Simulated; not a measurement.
# W: a failed or faulty run and its cure

System: W (P-3m1, 6 atoms in the cell).
Method of run 1: DFT, LDA, plane waves, PAW.

The structure derives from an entry of the Crystallography Open Database. Text and figures count atoms from 1; the logs count them from 0 in places.

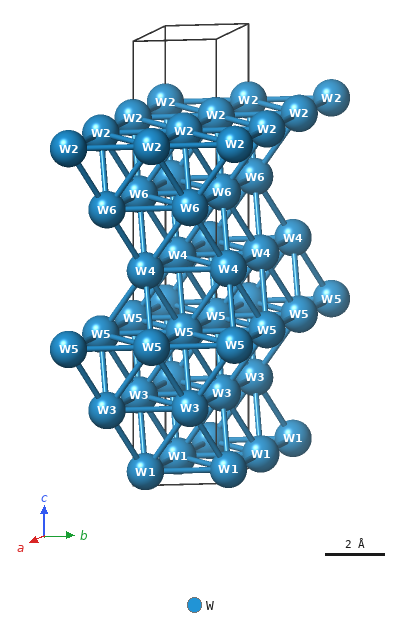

Fig. 1: The structure as given in the input (ball-and-stick view of the cell of the calculation, set on other vectors, repeated 3 × 2 × 1, seen slightly off an axis; atoms are numbered from 1 in the order of the input). An atom can appear more than once, as a periodic image.

### Input file, run 1
```yaml
crystal:
  lattice:
    - [2.03, -2.03, 0.0]
    - [2.03, 0.0, -2.03]
    - [8.9860254038, 8.9860254038, 8.9860254038]
  atoms:
    - { symbol: W, position: [0.6666666667, 0.6666666667, 0.0752870488] }
    - { symbol: W, position: [0.0, 0.0, 0.8283081413] }
    - { symbol: W, position: [0.3333333333, 0.3333333333, 0.2258912673] }
    - { symbol: W, position: [0.6666666667, 0.6666666667, 0.5270997043] }
    - { symbol: W, position: [0.0, 0.0, 0.3764954858] }
    - { symbol: W, position: [0.3333333333, 0.3333333333, 0.6777039228] }
basis:
  ecutwfc: "400 K"
kpoints:
  mp_grid: { grid: [19, 19, 4] }
hamiltonian:
  xc: lda
scf:
  occupations: { method: gaussian, width: 0.15 }
  max_iter: 100
output:
  forces: true
  eigenvalues: true
  stress: true
```

Launched with:
```bash
dft run input.yaml --threads 2 --pin off --max-ram 5120MiB --backend cpu --events-out ev --progress --plain --runs-dir out
```

Hardware: 2 threads of Intel Xeon @ 2.50GHz (Skylake/Cascade Lake), 189 GiB of memory available, shared host.

### Output (run 1)
```
Error: inconsistent input (basis.ecutwfc, kpoints): the smallest per-k basis holds n_pw = 0 plane waves (k-point 1, counted from 0 among those solved) but the deck needs at least 43 band(s) per channel, and no run solves more bands than the smallest per-k basis has plane waves; raise basis.ecutwfc until the smallest per-k basis, which caps the automatic band count, holds at least 43 plane waves
```

What went wrong, and how is the input to be mended?

Answer. The input was spoiled on purpose: a cutoff in the wrong unit (`basis.ecutwfc`). The program refused the input: “inconsistent input (basis.ecutwfc, kpoints): the smallest per-k basis holds n_pw = 0 plane waves (k-point 1, counted from 0 among those solved) but the deck needs at least 43 band(s) per channel, and no run solves more bands than the smallest per-k basis has plane waves …”

A run of the same system that converges differs from this input as follows (lines with − go, lines with + come):
```diff
-  ecutwfc: "400 K"
+  ecutwfc: 420
-  max_iter: 100
```

### Output, shortened to warnings, some set-up lines, iterations and results (run 2)
```
Basis set: ecut = 420 eV, 2177 PW (Γ)
Symmetry: 12 space group operations
k-points: 150 of 1444
Initial density: superposition of atomic densities (neutral atoms: chi_scale 0, normalization atom), corrected by the library's trained network
[...]
SCF iter   1: F=—  HF=-60773.659220 eV  |F-HF|=—  |Δ(HF+E_count)|=         —  Δρ=1.30e-2  dr2=2.56e0  ethr=1.77e-3  ⟨swp⟩=4.3  Hψ=28151  notcnv=0
SCF iter   2: F=—  HF=-60773.605589 eV  |F-HF|=—  |Δ(HF+E_count)|=   5.36e-2  Δρ=7.00e-3  dr2=7.08e-1  ethr=1.77e-3  ⟨swp⟩=1.0  Hψ=8850  notcnv=0
SCF iter   3: F=—  HF=-60773.584174 eV  |F-HF|=—  |Δ(HF+E_count)|=   2.14e-2  Δρ=8.00e-4  dr2=1.24e-3  ethr=8.43e-4  ⟨swp⟩=1.0  Hψ=7386  notcnv=0
SCF iter   4: F=—  HF=-60773.584406 eV  |F-HF|=—  |Δ(HF+E_count)|=   2.32e-4  Δρ=2.06e-4  dr2=2.05e-4  ethr=1.48e-6  ⟨swp⟩=2.0  Hψ=10173  notcnv=0
SCF iter   5: F=—  HF=-60773.584399 eV  |F-HF|=—  |Δ(HF+E_count)|=   6.93e-6  Δρ=4.26e-5  dr2=2.33e-6  ethr=2.44e-7  ⟨swp⟩=1.6  Hψ=7571  notcnv=0
SCF iter   6: F=—  HF=-60773.584399 eV  |F-HF|=—  |Δ(HF+E_count)|=   8.57e-8  Δρ=1.09e-5  dr2=3.79e-7  ethr=1.19e-10  ⟨swp⟩=11.9  Hψ=37849  notcnv=0
SCF iter   7: F=-60773.584399 eV  HF=-60773.584399 eV  |F-HF|=1.06e-8  |Δ(HF+E_count)|=   2.84e-8  Δρ=1.84e-6  dr2=1.44e-8  ethr=1.19e-10  ⟨swp⟩=4.0  Hψ=23804  notcnv=0
SCF 1 converged in 7 iterations: F = -60773.584399 eV  dr2 = 1.44e-8
SCF converged after 7 iterations
Free energy (F): -60773.584399 eV
Harris-Foulkes:  -60773.584399 eV  (|F-HF|=1.06e-8)
Internal energy: -60773.485870 eV  (E = F + TS)
E sigma→0 (E₀):  -60773.535134 eV
Entropy (-TS):   -0.098529 eV (-16.421 meV/atom)
Fermi energy:    18.088172 eV
--- Per-component energies (eV) ---
  E_band       = -815.415988
  E_kinetic    = 2681.708369
  E_local      = -6392.526170  (includes V_loc(G=0)·N_el)
  E_nonlocal   = 40.526825
  E_hartree    = 2527.331600
  E_xc         = -1579.812022
  E_vxc        = -1420.328027  (∫ρ·V_xc dr)
  E_paw        = -49856.596115  (= ΣΔE_a)
  E_vpaw       = -779.466117  (= ΣTr[D̂ρ^β])
  E_aug_tail   = -0.000346  (compensation charges beyond the density's cutoff)
  E_ewald      = -8195.816930
  E_core_change = 1.698918  (= ΣΔE_core)
  E_smearing   = -0.098529  (= −TS)
  E_closure    = 0.000000  (closes the sum)
  Σ components = -60773.584399   (vs F -60773.584399, Δ=0.00e0)
--- Forces (eV/Å), atoms counted from 1 ---
  atom   1  W     -0.11709777    -0.11709777    -0.11709777
  atom   2  W      0.11709777     0.11709777     0.11709777
  atom   3  W      0.08096469     0.08096469     0.08096469
  atom   4  W     -0.11821190    -0.11821190    -0.11821190
  atom   5  W      0.11821190     0.11821190     0.11821190
  atom   6  W     -0.08096469    -0.08096469    -0.08096469
  max |Σ_I F_I| component: 5.55e-17 eV/Å
--- Stress (GPa, compression-positive) ---
      -22.058943       2.649544       2.649544
        2.649544     -22.058943       2.649544
        2.649544       2.649544     -22.058943
  P = ⅓ Tr σ = -22.0589 GPa (-220.589 kbar)
```

### The two runs side by side

```tsv
quantity	run 1	run 2
outcome	refused	converged
free energy per atom (eV)	–	−10128.9307
gap on the mesh (eV)	–	0.00
pressure (GPa)	–	−22.06
volume per atom (Å³)	–	18.52
largest force (eV/Å)	–	0.205
SCF iterations	–	7
irreducible k-points	–	150
plane waves at Γ	–	2177
```

Notes on run 2: Spin–orbit coupling is left out, which matters for W. The cell is under a tension of 22 GPa at this level, so it is not at its volume of zero pressure.
